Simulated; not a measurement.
# Al4Ga2BiN8: nudged elastic band (part 1 of 3)

Al4Ga2BiN8 (defect cell, 15 atoms in the cell), computed with DFT PBE, scalar-relativistic, plane waves, PAW, spin-polarised.

The structure derives from a Materials Project entry. It belongs to a series of runs on one base structure; here: climbing-image band for the jump of Bi by 3.17 A. Figures and captions count atoms from 1; the log counts them from 0 in places.

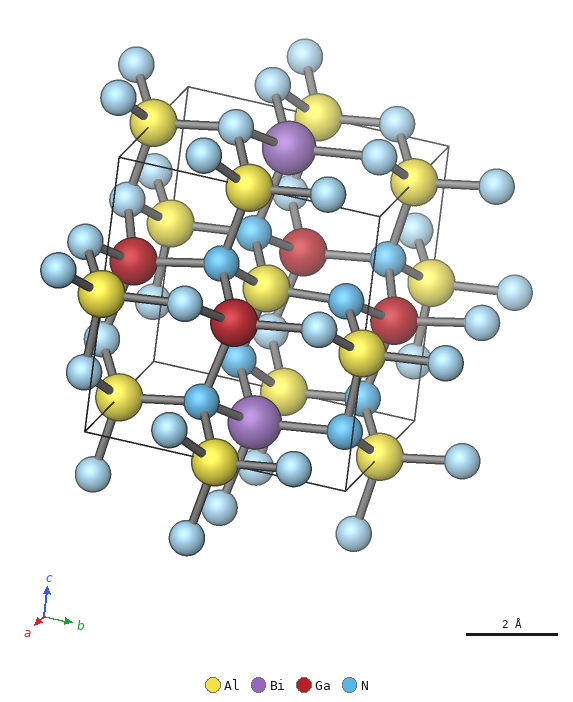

**Figure 1.** The input geometry (ball-and-stick view of the cell of the calculation, seen slightly off an axis; neighbours outside the cell are drawn fainter).

**Results in brief**

- outcome: converged
- highest image above the start: 0.517 eV
- highest image above the end: 0.517 eV
- electrons treated: 93
- hardware: 4 threads of AMD EPYC (Zen 4), 16 GiB of memory available, shared host
- wall time: 8.4 min (CPU time 23 min)
- peak memory: 2.3 GiB

Spin–orbit coupling is left out, which matters for Bi. The order of the saddle point was not checked.

**The input**
```yaml
crystal:
  lattice:
    - [3.1682734759, 3.1682734759, -4.4631407588]
    - [-3.1682734759, 3.1682734759, 4.4631407588]
    - [3.1682734759, -3.1682734759, 4.4631407588]
  atoms:
    - { symbol: Al, position: [0.5034403996, 0.4995143626, 0.502986663] }
    - { symbol: Al, position: [0.4965596004, -0.0004537366, -0.003926037] }
    - { symbol: Al, position: [0.0034723004, -0.0004537366, 0.502986663] }
    - { symbol: Al, position: [-0.0034723004, 0.4995143626, -0.003926037] }
    - { symbol: Bi, position: [0.5, 0.5174783095, 0.0174783095] }
    - { symbol: Ga, position: [0.5, -0.009212772, 0.490787228] }
    - { symbol: Ga, position: [0.0, 0.5069508465, 0.5069508465] }
    - { symbol: "N", position: [0.2399944506, 0.3675120657, 0.6075065163] }
    - { symbol: "N", position: [0.2614930605, 0.8551259638, 0.1166190242], spin: 0.32 }
    - { symbol: "N", position: [0.7385069395, 0.8551259638, 0.5936329033], spin: 0.32 }
    - { symbol: "N", position: [0.7600055494, 0.3675120657, 0.1275176151] }
    - { symbol: "N", position: [0.2226612965, 0.3649806276, 0.1423193311], spin: 0.12 }
    - { symbol: "N", position: [0.25508379, 0.8834576113, 0.6283738213] }
    - { symbol: "N", position: [0.7773387035, 0.9196580347, 0.1423193311], spin: 0.12 }
    - { symbol: "N", position: [0.74491621, 0.3732900314, 0.6283738213] }
basis:
  ecutwfc: 420
  xc_grid: 2
kpoints:
  mp_grid: { grid: [3, 3, 3], shift: [0.0, 0.0, 0.0] }
hamiltonian:
  xc: pbe
scf:
  occupations: { method: gaussian, width: 0.02 }
output:
  forces: true
magnetization:
  spin_polarized: true
neb:
  images: 5
  f_tol: 0.05
  max_iterations: 70
  order_check: false
  final_atoms:
    - { symbol: Al, position: [0.5034727995, 0.4995474359, 0.5029862531] }
    - { symbol: Al, position: [0.4965272005, -0.0004865464, -0.0039253636] }
    - { symbol: Al, position: [0.0034388172, -0.0004865464, 0.5029862531] }
    - { symbol: Al, position: [-0.0034388172, 0.4995474359, -0.0039253636] }
    - { symbol: Bi, position: [0.0, 0.0174789946, 0.0174789946] }
    - { symbol: Ga, position: [0.5, 0.0069518874, 0.5069518874] }
    - { symbol: Ga, position: [0.0, 0.4907855657, 0.4907855657] }
    - { symbol: "N", position: [0.2385083493, 0.3551247601, 0.5936331094] }
    - { symbol: "N", position: [0.2600059328, 0.8675132071, 0.1275191399] }
    - { symbol: "N", position: [0.7399940672, 0.8675132071, 0.6075072743] }
    - { symbol: "N", position: [0.7614916507, 0.3551247601, 0.1166164108] }
    - { symbol: "N", position: [0.2773402837, 0.4196587445, 0.1423184607] }
    - { symbol: "N", position: [0.2449153967, 0.8732898554, 0.6283744587] }
    - { symbol: "N", position: [0.7226597163, 0.864978177, 0.1423184607] }
    - { symbol: "N", position: [0.7550846033, 0.383459062, 0.6283744587] }
```

Command:
```bash
dft run input.yaml --threads 4 --pin off --max-ram 8192MiB --backend cpu --events-out ev --progress --plain --runs-dir out
```

**What the program printed**
```
Warning: neb: disabling space-group detection — the band's intermediate images generally break the endpoint symmetry, so no spatial operation reduces the k-mesh or symmetrises the density, except that a semilocal band can use its path's symmetry ahead of convergence; time reversal is kept, so that k and −k are solved as one point where they differ and the mesh holds both, and exact exchange and, on two spinor components, a DFT+U term hold to it where the run has them: on two components no moment then forms, and a state that bears one, which a typed moment (crystal.atoms[].spin; refused beside efield: under a hybrid functional) reaches, can lie lower, under hf by electronvolts; crystal.symmetry.detect: false (a key that needs symmetry detection or time reversal refuses this as the deck is read) with time_reversal: false beside it drops time reversal too
Engine: dft, x86_64-unknown-linux-gnu
Pseudopotentials: kind: paw
Pseudopotential: Al, paw, valence charge 3, recommended cutoff 420 eV (normal), Al.paw
Pseudopotential: Bi, paw, valence charge 15, recommended cutoff 420 eV (normal), Bi.paw
Pseudopotential: Ga, paw, valence charge 13, recommended cutoff 420 eV (normal), Ga.paw
Pseudopotential: N, paw, valence charge 5, recommended cutoff 420 eV (normal), N.paw
Functional definition: PBE
  parameter kappa = 0.804
  parameter beta = 0.06672455060314922
  exchange = pbe_x(kappa = kappa, mu = beta*pi^2/3)
  correlation = pbe_c(beta = beta)
parallel-image band execution: 4 concurrent image workers
NEB image 0
Crystal: 15 atoms, lattice volume = 179.203 Å³
Basis set: ecut = 420 eV, 3495 PW (Γ), exchange–correlation on 90×90×90 points (8 copies of the dense FFT grid, shifted against one another)
Bands: 62, of which v1, the nominal top of the filled ones, is band 47 counted from 1 (46 counted from 0)
Symmetry: 1 space group operations
k-points: 14 of 27 (time reversal used)
Non-local potential: Al, projectors of the file, l = 0: 2, l = 1: 2, l = 2: 1
Non-local potential: Bi, projectors of the file, l = 0: 2, l = 1: 2, l = 2: 2, l = 3: 2
Non-local potential: Ga, projectors of the file, l = 0: 2, l = 1: 2, l = 2: 3, l = 3: 1
Non-local potential: N, projectors of the file, l = 0: 2, l = 1: 2, l = 2: 1
PAW form: soft (Blöchl's): semilocal exchange-correlation on the pseudo side does not see the compensation charge
PAW one-centre angular grid: Al, 110 points (default); XC on 64 Gauss nodes
PAW one-centre angular grid: Bi, 590 points (default); XC on 64 Gauss nodes
PAW one-centre angular grid: Ga, 590 points (default); XC on 64 Gauss nodes
PAW one-centre angular grid: N, 110 points (default); XC on 64 Gauss nodes
Initial density: superposition of atomic densities (chi_scale 0.1, normalization cell, long waves kept (reshape's long-wave potential 0.07 eV rms))
Starting moments: Σ|m| = 0.88 μB on 4 of 15 sites
Initial wavefunctions: pseudopotential atomic-orbital guess
Functional: x = pbe(κ = 0.804, μ = 0.2195149727645171), c = pbe(β = 0.06672455060314922)
SCF iter   1: F=—  HF=-25197.300798 eV  |F-HF|=—  |Δ(HF+E_count)|=         —  Δρ=5.94e-2 (↑5.84e-2 ↓5.94e-2)  dr2=2.84e1  dr2_m=1.80e-1  M=0.995 μB ∫|m|=1.068 μB  β_m=0.30  ethr=3.10e-3  ⟨swp⟩=6.1  Hψ=6998  notcnv=0  defer=108
preconditioner: auto → Resta (q_TF=auto, 2.446 Å⁻¹)  ε∞=3.7  [insulator: Δε(μ)=0.048 eV  Ē_g=16.277 eV  σ=0.020 eV  W_gap=0.77  n_scr=58 (ndim 8)  ℏωp=26.8 eV  f_vac=0.000  D(μ)=3.77/eV (n_scr^D=14)  ε∞_Penn≈3.7]
spin=Collinear: Resta preconditioning applied to the charge; magnetization (m = ρ↑ − ρ↓) channel mixes plain (no charge-response kernel on spin).
SCF iter   2: F=—  HF=-25191.520703 eV  |F-HF|=—  |Δ(HF+E_count)|=    5.78e0  Δρ=3.29e-2 (↑3.14e-2 ↓3.29e-2)  dr2=7.32e0  dr2_m=8.76e-2  M=1.000 μB ∫|m|=1.067 μB  β_m=0.30  ethr=3.10e-3  ⟨swp⟩=2.9  Hψ=3457  notcnv=0  defer=254
SCF iter   3: F=—  HF=-25189.780145 eV  |F-HF|=—  |Δ(HF+E_count)|=    1.74e0  Δρ=1.69e-2 (↑1.60e-2 ↓1.69e-2)  dr2=1.20e0  dr2_m=4.34e-2  M=1.074 μB ∫|m|=1.136 μB  β_m=1.00  ethr=3.10e-3  ⟨swp⟩=2.3  Hψ=2892  notcnv=0  defer=239
SCF iter   4: F=—  HF=-25189.626764 eV  |F-HF|=—  |Δ(HF+E_count)|=   1.53e-1  Δρ=1.03e-2 (↑9.92e-3 ↓1.03e-2)  dr2=4.20e-1  dr2_m=3.97e-3  M=1.074 μB ∫|m|=1.165 μB  β_m=0.30  ethr=1.29e-3  ⟨swp⟩=2.0  Hψ=1782  notcnv=0  defer=239
SCF iter   5: F=—  HF=-25189.579841 eV  |F-HF|=—  |Δ(HF+E_count)|=   4.69e-2  Δρ=2.92e-3 (↑2.52e-3 ↓2.92e-3)  dr2=2.17e-2  dr2_m=4.72e-3  M=1.074 μB ∫|m|=1.167 μB  β_m=0.30  ethr=4.52e-4  ⟨swp⟩=3.0  Hψ=3097  notcnv=0  defer=239
SCF iter   6: F=—  HF=-25189.588982 eV  |F-HF|=—  |Δ(HF+E_count)|=   9.14e-3  Δρ=1.88e-3 (↑1.88e-3 ↓1.54e-3)  dr2=5.32e-3  dr2_m=2.57e-3  M=1.074 μB ∫|m|=1.170 μB  β_m=0.30  ethr=2.34e-5  ⟨swp⟩=2.8  Hψ=2837  notcnv=0  defer=239
SCF iter   7: F=—  HF=-25189.593536 eV  |F-HF|=—  |Δ(HF+E_count)|=   4.55e-3  Δρ=1.23e-3 (↑1.23e-3 ↓9.41e-4)  dr2=1.15e-3  dr2_m=1.58e-3  M=1.074 μB ∫|m|=1.172 μB  β_m=0.30  ethr=5.72e-6  ⟨swp⟩=2.0  Hψ=2382  notcnv=0  defer=239
Mixer restart at iter 7: flushing history
spin-set hold released at iteration 7 (site moments contracting): the magnetisation degrees of freedom join the quasi-Newton model from the next iteration; the mixer history was flushed
SCF iter   8: F=—  HF=-25189.594729 eV  |F-HF|=—  |Δ(HF+E_count)|=   1.19e-3  Δρ=8.81e-4 (↑8.81e-4 ↓8.57e-4)  dr2=4.71e-4  dr2_m=1.07e-3  M=1.074 μB ∫|m|=1.173 μB  β_m=0.65  ethr=1.23e-6  ⟨swp⟩=1.7  Hψ=1716  notcnv=0  defer=239
SCF iter   9: F=—  HF=-25189.596530 eV  |F-HF|=—  |Δ(HF+E_count)|=   1.80e-3  Δρ=4.46e-4 (↑4.46e-4 ↓2.33e-4)  dr2=5.06e-4  dr2_m=9.41e-5  M=1.074 μB ∫|m|=1.178 μB  β_m=0.63  ethr=5.07e-7  ⟨swp⟩=2.5  Hψ=2705  notcnv=0  defer=239
SCF iter  10: F=—  HF=-25189.596619 eV  |F-HF|=—  |Δ(HF+E_count)|=   8.88e-5  Δρ=7.18e-5 (↑5.83e-5 ↓7.18e-5)  dr2=1.94e-5  dr2_m=3.43e-6  M=1.074 μB ∫|m|=1.180 μB  β_m=0.82  ethr=5.07e-7  ⟨swp⟩=2.0  Hψ=2302  notcnv=0  defer=239
SCF iter  11: F=—  HF=-25189.596533 eV  |F-HF|=—  |Δ(HF+E_count)|=   8.64e-5  Δρ=1.05e-4 (↑4.59e-5 ↓1.05e-4)  dr2=5.06e-5  dr2_m=2.37e-6  M=1.074 μB ∫|m|=1.180 μB  β_m=0.82  ethr=2.09e-8  ⟨swp⟩=2.0  Hψ=2651  notcnv=0  defer=239
SCF iter  12: F=—  HF=-25189.596527 eV  |F-HF|=—  |Δ(HF+E_count)|=   5.44e-6  Δρ=2.51e-5 (↑1.51e-5 ↓2.51e-5)  dr2=3.01e-6  dr2_m=1.33e-7  M=1.074 μB ∫|m|=1.180 μB  β_m=0.69  ethr=2.09e-8  ⟨swp⟩=2.0  Hψ=2165  notcnv=0  defer=239
SCF iter  13: F=—  HF=-25189.596527 eV  |F-HF|=—  |Δ(HF+E_count)|=   3.34e-7  Δρ=1.06e-5 (↑5.72e-6 ↓1.06e-5)  dr2=4.72e-7  dr2_m=3.23e-8  M=1.074 μB ∫|m|=1.180 μB  β_m=0.68  ethr=3.24e-9  ⟨swp⟩=2.4  Hψ=2547  notcnv=0  defer=239
SCF iter  14: F=—  HF=-25189.596527 eV  |F-HF|=—  |Δ(HF+E_count)|=   3.37e-8  Δρ=7.34e-6 (↑3.42e-6 ↓7.34e-6)  dr2=2.33e-7  dr2_m=1.36e-8  M=1.074 μB ∫|m|=1.180 μB  β_m=0.59  ethr=5.08e-10  ⟨swp⟩=2.1  Hψ=2138  notcnv=0  defer=239
iter 15 did not close the SCF: its close was put off for a magnetic moment that had not settled (scf_convergence_deferred on its scf_iter line)
SCF iter  15: F=-25189.596527 eV  HF=-25189.596527 eV  |F-HF|=1.13e-9  |Δ(HF+E_count)|=   1.27e-8  Δρ=2.06e-6 (↑1.20e-6 ↓2.06e-6)  dr2=1.38e-8  dr2_m=1.69e-9  M=1.074 μB ∫|m|=1.180 μB  β_m=0.70  ethr=1.08e-10  ⟨swp⟩=2.4  Hψ=5049  notcnv=0
SCF iter  16: F=-25189.596527 eV  HF=-25189.596527 eV  |F-HF|=1.67e-10  |Δ(HF+E_count)|=   6.00e-9  Δρ=7.73e-7 (↑5.25e-7 ↓7.73e-7)  dr2=2.62e-9  dr2_m=2.08e-10  M=1.074 μB ∫|m|=1.180 μB  ethr=1.48e-11  ⟨swp⟩=1.9  Hψ=4461  notcnv=0
SCF 1 converged in 16 iterations: F = -25189.596527 eV  dr2 = 2.62e-9
  greatest PAW one-centre occupation: 0.996 electrons in one spin orbital (limit 2), on the Ga atom at site 5 (counted from 0), in its partial waves of l = 2
NSCF: frozen V_eff on 14 k-points
NEB image 6
SCF iter   1: F=—  HF=-25197.256362 eV  |F-HF|=—  |Δ(HF+E_count)|=         —  Δρ=5.96e-2 (↑5.87e-2 ↓5.96e-2)  dr2=2.86e1  dr2_m=2.05e-1  M=0.819 μB ∫|m|=0.945 μB  β_m=0.30  ethr=3.10e-3  ⟨swp⟩=6.1  Hψ=6954  notcnv=0  defer=111
preconditioner: auto → Resta (q_TF=auto, 2.446 Å⁻¹)  ε∞=3.7  [insulator: Δε(μ)=0.027 eV  Ē_g=16.264 eV  σ=0.020 eV  W_gap=0.55  n_scr=58 (ndim 8)  ℏωp=26.8 eV  f_vac=0.000  D(μ)=6.60/eV (n_scr^D=58)  ε∞_Penn≈3.7]
spin=Collinear: Resta preconditioning applied to the charge; magnetization (m = ρ↑ − ρ↓) channel mixes plain (no charge-response kernel on spin).
SCF iter   2: F=—  HF=-25191.459145 eV  |F-HF|=—  |Δ(HF+E_count)|=    5.80e0  Δρ=3.47e-2 (↑3.07e-2 ↓3.47e-2)  dr2=7.60e0  dr2_m=6.32e-2  M=0.345 μB ∫|m|=0.495 μB  β_m=0.30  ethr=3.10e-3  ⟨swp⟩=2.9  Hψ=3462  notcnv=0  defer=242
SCF iter   3: F=—  HF=-25189.787383 eV  |F-HF|=—  |Δ(HF+E_count)|=    1.67e0  Δρ=2.00e-2 (↑1.94e-2 ↓2.00e-2)  dr2=2.50e0  dr2_m=8.55e-2  M=0.884 μB ∫|m|=0.960 μB  β_m=0.30  ethr=3.10e-3  ⟨swp⟩=2.0  Hψ=2833  notcnv=0  defer=252
SCF iter   4: F=—  HF=-25189.543748 eV  |F-HF|=—  |Δ(HF+E_count)|=   2.44e-1  Δρ=1.57e-2 (↑1.24e-2 ↓1.57e-2)  dr2=5.62e-1  dr2_m=1.03e-1  M=0.928 μB ∫|m|=1.009 μB  β_m=0.30  ethr=2.68e-3  ⟨swp⟩=2.0  Hψ=1809  notcnv=0  defer=252
SCF iter   5: F=—  HF=-25189.498499 eV  |F-HF|=—  |Δ(HF+E_count)|=   4.52e-2  Δρ=8.28e-3 (↑8.28e-3 ↓7.78e-3)  dr2=2.71e-2  dr2_m=9.79e-2  M=1.074 μB ∫|m|=1.143 μB  β_m=0.30  ethr=6.04e-4  ⟨swp⟩=3.0  Hψ=3250  notcnv=0  defer=250
SCF iter   6: F=—  HF=-25189.539534 eV  |F-HF|=—  |Δ(HF+E_count)|=   4.10e-2  Δρ=6.33e-3 (↑6.33e-3 ↓6.14e-3)  dr2=1.04e-2  dr2_m=5.97e-2  M=1.074 μB ∫|m|=1.145 μB  β_m=0.30  ethr=2.91e-5  ⟨swp⟩=2.2  Hψ=2356  notcnv=0  defer=247
Mixer restart at iter 6: flushing history
spin-set hold released at iteration 6 (site moments contracting): the magnetisation degrees of freedom join the quasi-Newton model from the next iteration; the mixer history was flushed
SCF iter   7: F=—  HF=-25189.561850 eV  |F-HF|=—  |Δ(HF+E_count)|=   2.23e-2  Δρ=4.87e-3 (↑4.81e-3 ↓4.87e-3)  dr2=6.13e-3  dr2_m=3.61e-2  M=1.074 μB ∫|m|=1.148 μB  β_m=0.65  ethr=1.12e-5  ⟨swp⟩=2.0  Hψ=2317  notcnv=0  defer=247
SCF iter   8: F=—  HF=-25189.596328 eV  |F-HF|=—  |Δ(HF+E_count)|=   3.45e-2  Δρ=6.01e-4 (↑6.01e-4 ↓2.98e-4)  dr2=7.89e-4  dr2_m=1.59e-4  M=1.074 μB ∫|m|=1.175 μB  β_m=0.68  ethr=6.59e-6  ⟨swp⟩=3.0  Hψ=3043  notcnv=0  defer=247
SCF iter   9: F=—  HF=-25189.596416 eV  |F-HF|=—  |Δ(HF+E_count)|=   8.78e-5  Δρ=2.64e-4 (↑1.61e-4 ↓2.64e-4)  dr2=2.77e-4  dr2_m=3.91e-5  M=1.074 μB ∫|m|=1.178 μB  β_m=0.70  ethr=8.49e-7  ⟨swp⟩=2.0  Hψ=2816  notcnv=0  defer=247
SCF iter  10: F=—  HF=-25189.596430 eV  |F-HF|=—  |Δ(HF+E_count)|=   1.35e-5  Δρ=1.38e-4 (↑1.02e-4 ↓1.38e-4)  dr2=9.13e-5  dr2_m=8.72e-6  M=1.074 μB ∫|m|=1.179 μB  β_m=0.68  ethr=2.98e-7  ⟨swp⟩=2.4  Hψ=2224  notcnv=0  defer=247
SCF iter  11: F=—  HF=-25189.596529 eV  |F-HF|=—  |Δ(HF+E_count)|=   9.92e-5  Δρ=9.97e-5 (↑5.36e-5 ↓9.97e-5)  dr2=4.64e-5  dr2_m=2.94e-6  M=1.074 μB ∫|m|=1.179 μB  β_m=0.57  ethr=9.82e-8  ⟨swp⟩=2.0  Hψ=2279  notcnv=0  defer=247
SCF iter  12: F=—  HF=-25189.596527 eV  |F-HF|=—  |Δ(HF+E_count)|=   2.08e-6  Δρ=3.34e-5 (↑2.54e-5 ↓3.34e-5)  dr2=6.45e-6  dr2_m=3.89e-7  M=1.074 μB ∫|m|=1.180 μB  β_m=0.54  ethr=4.99e-8  ⟨swp⟩=1.9  Hψ=1542  notcnv=0  defer=247
SCF iter  13: F=—  HF=-25189.596526 eV  |F-HF|=—  |Δ(HF+E_count)|=   3.04e-7  Δρ=1.14e-5 (↑8.23e-6 ↓1.14e-5)  dr2=5.69e-7  dr2_m=5.48e-8  M=1.074 μB ∫|m|=1.180 μB  β_m=0.68  ethr=6.93e-9  ⟨swp⟩=2.2  Hψ=2000  notcnv=0  defer=247
iter 14 did not close the SCF: its close was put off for a magnetic moment that had not settled (scf_convergence_deferred on its scf_iter line)
SCF iter  14: F=-25189.596527 eV  HF=-25189.596527 eV  |F-HF|=7.24e-9  |Δ(HF+E_count)|=   1.61e-7  Δρ=3.65e-6 (↑2.97e-6 ↓3.65e-6)  dr2=6.63e-8  dr2_m=3.99e-9  M=1.074 μB ∫|m|=1.180 μB  β_m=0.68  ethr=1.08e-10  ⟨swp⟩=3.0  Hψ=5919  notcnv=0
SCF iter  15: F=-25189.596527 eV  HF=-25189.596527 eV  |F-HF|=4.87e-10  |Δ(HF+E_count)|=   2.27e-8  Δρ=8.92e-7 (↑7.04e-7 ↓8.92e-7)  dr2=5.08e-9  dr2_m=2.18e-10  M=1.074 μB ∫|m|=1.180 μB  ethr=7.13e-11  ⟨swp⟩=2.0  Hψ=5283  notcnv=0
SCF 2 converged in 15 iterations: F = -25189.596527 eV  dr2 = 5.08e-9
[... from here on the iterations of each SCF are left out, up to the last one ...]
NSCF: frozen V_eff on 14 k-points
NEB end point (image 0): max|allowed force component| = 1.314e-2 eV/Å (the criterion of neb.relax_end_points is 1.000e-2)
NEB end point (image 6): max|allowed force component| = 1.315e-2 eV/Å (the criterion of neb.relax_end_points is 1.000e-2)
NEB image 5
Initial density: handed on by an earlier stage of this run
Starting moments: Σ|m| = 0.88 μB on 4 of 15 sites; this step starts from the density that it was given
Initial wavefunctions: those handed on with the density
preconditioner: auto → Resta (q_TF=auto, 2.446 Å⁻¹)  ε∞=3.9  [insulator: Δε(μ)=0.186 eV  Ē_g=15.684 eV  σ=0.020 eV  W_gap=0.58  n_scr=58 (ndim 8)  ℏωp=26.8 eV  f_vac=0.007  D(μ)=2.97/eV (n_scr^D=14)  ε∞_Penn≈3.9]
spin=Collinear: Resta preconditioning applied to the charge; magnetization (m = ρ↑ − ρ↓) channel mixes plain (no charge-response kernel on spin).
SCF 3 converged in 12 iterations: F = -25184.926645 eV  dr2 = 1.55e-8
NEB image 1
preconditioner: auto → Resta (q_TF=auto, 2.446 Å⁻¹)  ε∞=3.9  [insulator: Δε(μ)=0.187 eV  Ē_g=15.684 eV  σ=0.020 eV  W_gap=0.58  n_scr=58 (ndim 8)  ℏωp=26.8 eV  f_vac=0.007  D(μ)=2.95/eV (n_scr^D=14)  ε∞_Penn≈3.9]
spin=Collinear: Resta preconditioning applied to the charge; magnetization (m = ρ↑ − ρ↓) channel mixes plain (no charge-response kernel on spin).
SCF 4 converged in 13 iterations: F = -25184.926637 eV  dr2 = 4.46e-9
```
